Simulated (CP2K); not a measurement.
## LiCl: 6 runs along one coordinate

System: LiCl (Fm-3m, 2 atoms in the cell).
Method: Kohn-Sham DFT of a periodic cell, PBEsol, GTH-PBE with UZH-TZVP basis, no spin polarisation (CP2K 2026.2).

The 6 runs differ only in the geometry, by an even scaling of the cell at fixed fractional positions. The structure derives from an entry of the Crystallography Open Database.

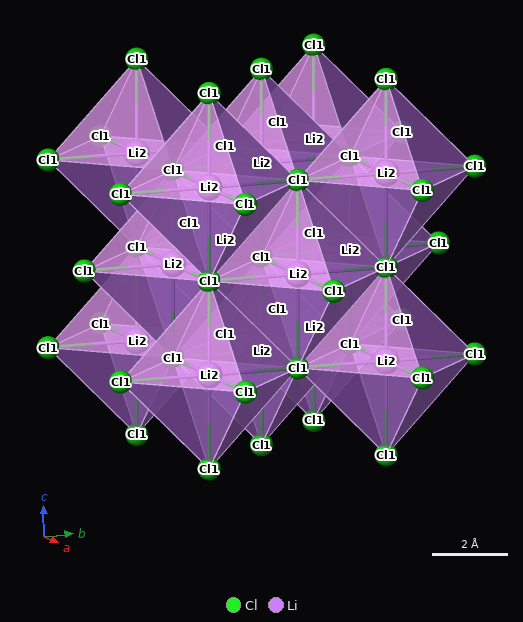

Figure 1. The structure of run 4 (polyhedral view of the cell 4 times as large as that of the calculation, set on its symmetry axes, seen slightly off an axis; polyhedra are completed across the faces of the cell; atoms are numbered from 1 in the order of the input).

### Input of run 4
```
&GLOBAL
  PROJECT licl_eos
  RUN_TYPE ENERGY_FORCE
  PRINT_LEVEL LOW
&END GLOBAL
&FORCE_EVAL
  METHOD QS
  STRESS_TENSOR ANALYTICAL
  &DFT
    BASIS_SET_FILE_NAME BASIS_MOLOPT_UZH
    POTENTIAL_FILE_NAME POTENTIAL_UZH
    WFN_RESTART_FILE_NAME previous-RESTART.kp
    &MGRID
      CUTOFF 450
      REL_CUTOFF 60
      NGRIDS 5
    &END MGRID
    &QS
      METHOD GPW
      EPS_DEFAULT 1.0E-10
    &END QS
    &KPOINTS
      SCHEME MONKHORST-PACK 9 9 9
      GAMMA_CENTERED T
      SYMMETRY T
      SYMMETRY_BACKEND SPGLIB
    &END KPOINTS
    &SCF
      SCF_GUESS RESTART
      EPS_SCF 1.0E-6
      MAX_SCF 100
      ADDED_MOS 10
      CHOLESKY OFF
      EPS_EIGVAL 1.0E-7
      &DIAGONALIZATION ON
        ALGORITHM STANDARD
      &END DIAGONALIZATION
      &MIXING ON
        METHOD BROYDEN_MIXING
        ALPHA 0.4
        BETA 1.5
        NBUFFER 8
      &END MIXING
      &SMEAR ON
        METHOD FERMI_DIRAC
        ELECTRONIC_TEMPERATURE [K] 580.226
      &END SMEAR
    &END SCF
    &XC
      &XC_FUNCTIONAL
        &GGA_X_PBE_SOL
        &END GGA_X_PBE_SOL
        &GGA_C_PBE_SOL
        &END GGA_C_PBE_SOL
      &END XC_FUNCTIONAL
    &END XC
    &PRINT
      &KPOINTS ON
      &END KPOINTS
      &MULLIKEN ON
      &END MULLIKEN
      &MO ON
        ENERGIES T
        OCCUPATION_NUMBERS T
        &EACH
          QS_SCF 0
        &END EACH
        ADD_LAST NUMERIC
      &END MO
    &END PRINT
  &END DFT
  &SUBSYS
    &CELL
      A 3.6511539636 0.0000000000 0.0000000000
      B 1.8255769818 3.1619920856 0.0000000000
      C 1.8255769818 1.0539973618 2.9811547277
      PERIODIC XYZ
    &END CELL
    &COORD
      SCALED
      Cl  0.5000000000 0.5000000000 0.5000000000
      Li  0.0000000000 0.0000000000 0.0000000000
    &END COORD
    &KIND Cl
      BASIS_SET TZVP-MOLOPT-PBE-GTH-q7
      POTENTIAL GTH-PBE-q7
    &END KIND
    &KIND Li
      BASIS_SET TZVP-MOLOPT-PBE-GTH-q3
      POTENTIAL GTH-PBE-q3
    &END KIND
    &PRINT
      &ATOMIC_COORDINATES ON
      &END ATOMIC_COORDINATES
      &CELL ON
      &END CELL
      &SYMMETRY ON
      &END SYMMETRY
    &END PRINT
  &END SUBSYS
  &PRINT
    &FORCES ON
    &END FORCES
    &STRESS_TENSOR ON
    &END STRESS_TENSOR
  &END PRINT
&END FORCE_EVAL
```

Command:
```bash
OMP_NUM_THREADS=1 cp2k.psmp -i licl_eos.inp -o licl_eos.out
```

Run 2 differs from it as follows:
```diff
-      A 3.6511539636 0.0000000000 0.0000000000
-      B 1.8255769818 3.1619920856 0.0000000000
-      C 1.8255769818 1.0539973618 2.9811547277
+      A 3.5781112048 0.0000000000 0.0000000000
+      B 1.7890556024 3.0987352009 0.0000000000
+      C 1.7890556024 1.0329117336 2.9215155649
```

### Results, with one run withheld

```csv
run,volume per atom (Å³),"free energy per atom, from the lowest run given (meV)",pressure (GPa),gap on the mesh (eV)
1,15.859,1.96,1.26,6.45
2,16.196,?,?,?
3,16.534,0.00,−0.27,6.20
4,17.209,3.79,−1.49,5.98
5,17.546,7.49,−2.01,5.87
6,17.883,12.21,−2.47,5.77
```

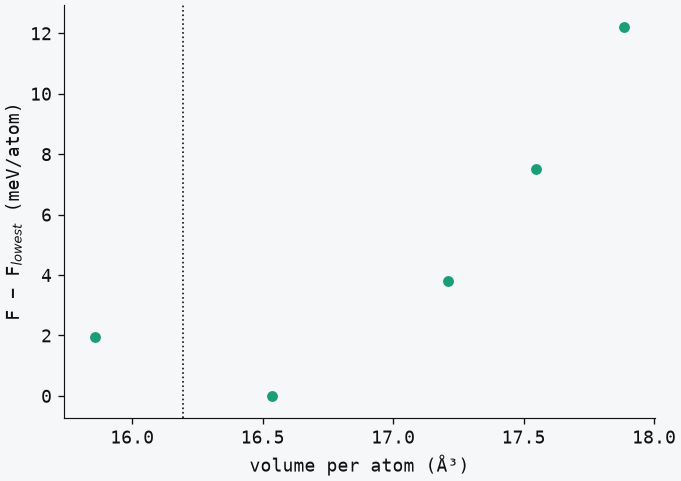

Figure 2. Free energy per atom of the runs given; the dotted line marks run 2.

Fit the runs given and predict run 2.

A cubic polynomial in V^(−2/3) (the Birch–Murnaghan form), fitted to the 5 runs given, misses them by under 0.01 meV per atom. With x = V^(−2/3) − 0.15137 Å⁻², it reads F = 1.9365 − 1160.5 x + 1.6401e+05 x² + 1.4598e+05 x³ (meV per atom). At run 2 it gives 0.18 meV per atom, and the run itself gives 0.18. The slope of the fit gives a pressure −dF/dV of 0.45 GPa there, and the run prints 0.45 GPa. The fit has its minimum at 16.404 Å³ per atom, where V d²F/dV² gives 34.5 GPa: the bulk modulus at this level, since symmetry fixes the shape and the positions. The gap on the mesh goes, without turning, from 6.45 eV in run 1 to 5.77 eV in run 6; run 2 has 6.32 eV. These are gaps of this functional on this mesh, which can miss the band edges; they aren't the measured gap.

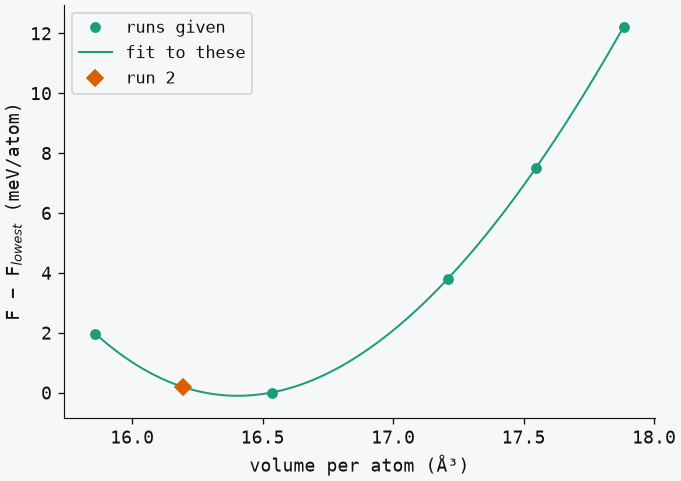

Figure 3. The fit and the withheld run.

### Some lines of the output (run 2)
```
[...]
 MO| Band gap:            0.263922 a.u.          7.181672 eV
 MO| Band gap:            0.292377 a.u.          7.955992 eV
 MO| Band gap:            0.344082 a.u.          9.362958 eV
 MO| Band gap:            0.339942 a.u.          9.250300 eV
 MO| Band gap:            0.330793 a.u.          9.001329 eV
 MO| Band gap:            0.334054 a.u.          9.090073 eV
 MO| Band gap:            0.343684 a.u.          9.352131 eV
 MO| Band gap:            0.336676 a.u.          9.161429 eV
 MO| Band gap:            0.290718 a.u.          7.910846 eV
 MO| Band gap:            0.284449 a.u.          7.740262 eV
 MO| Band gap:            0.326824 a.u.          8.893338 eV
 MO| Band gap:            0.351693 a.u.          9.570065 eV
 MO| Band gap:            0.345039 a.u.          9.388978 eV
 MO| Band gap:            0.359377 a.u.          9.779157 eV
```

Run times: 6 timed runs behind this (PBEsol single point; inputs of 2 atoms) needed 17 to 21 s of wall time each (median 18 s), on one thread of Arm Neoverse V1. The hosts were shared with other jobs, which can slow a run.
